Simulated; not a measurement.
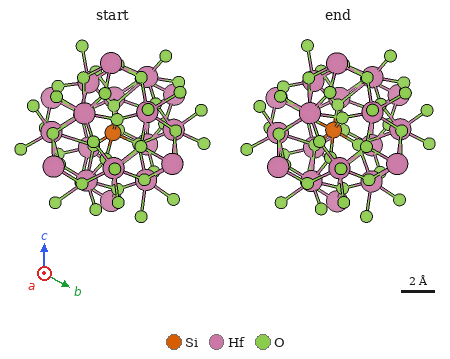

The structure of a defect cell of composition Hf15SiO32 (cell charge +1) before (left) and after (right) a relaxation, at one scale.

Style: ball-and-stick. Shown: the atoms within 5.8 Å of the atom that moves most (axes of the cell of the calculation (origin shifted)), along the a axis.

Case: Si on a Hf site (a), charge +1, atoms relaxed at the host's cell.

All numbers below come from DFT PBE, scalar-relativistic, plane waves, PAW. Set-up: plane-wave cutoff 420 eV; k-point mesh 2 × 2 × 2; occupations gaussian; smearing width 0.01 eV; mesh shifted by (0.5, 0.5, 0.5); collinear spin; atoms relaxed in a fixed cell; force threshold 0.025 eV/Å; at most 45 steps.

Q: Describe what moved and what it gained.

A: The run was cut off at its time limit before the relaxation converged, so the last structure is only a point on the way. The largest moves, 0.32 Å, are those of Si and O atoms. By element the largest moves are Si 0.32 Å, O 0.32 Å, Hf 0.10 Å. The cell doesn't change. Among the contacts that change: O–Si 2.374 → 1.889 Å, Hf–O 2.300 → 2.704 Å, Hf–O 2.928 → 2.610 Å, Hf–O 2.225 → 2.370 Å. New near contacts form, among them: O–Si (2.37 → 1.89 Å). Bond angles that change, for instance: Si–O–Hf 124.8° → 139.4°, O–Si–O 87.5° → 74.8°, Hf–O–Hf 100.6° → 90.5°. Over 17 accepted moves (20 points after the start) the energy falls by 0.175 eV per cell of the calculation. Largest force component: 0.42 eV/Å at the start, 0.038 eV/Å at the end. The line search rejected the trial steps at points 5, 7, 17 of the run, counted from 0. The forces were under the threshold at step 8 (counted from 0), but the run went on from there.

Limits of the set-up: the cell is charged, on a uniform background, and energies carry no finite-size correction.

Cost: the PBE relaxation behind this (48 atoms in its input) was stopped at its time limit after 42 min of wall time on 4 threads of AMD EPYC 7B13 (Zen 3), with a peak memory of 4.2 GiB. Command: `dft run input.yaml --threads 4 --pin off --max-ram 10240MiB --backend cpu --events-out ev --progress --plain --runs-dir out`. The machine was shared with other jobs. The program was a development build.
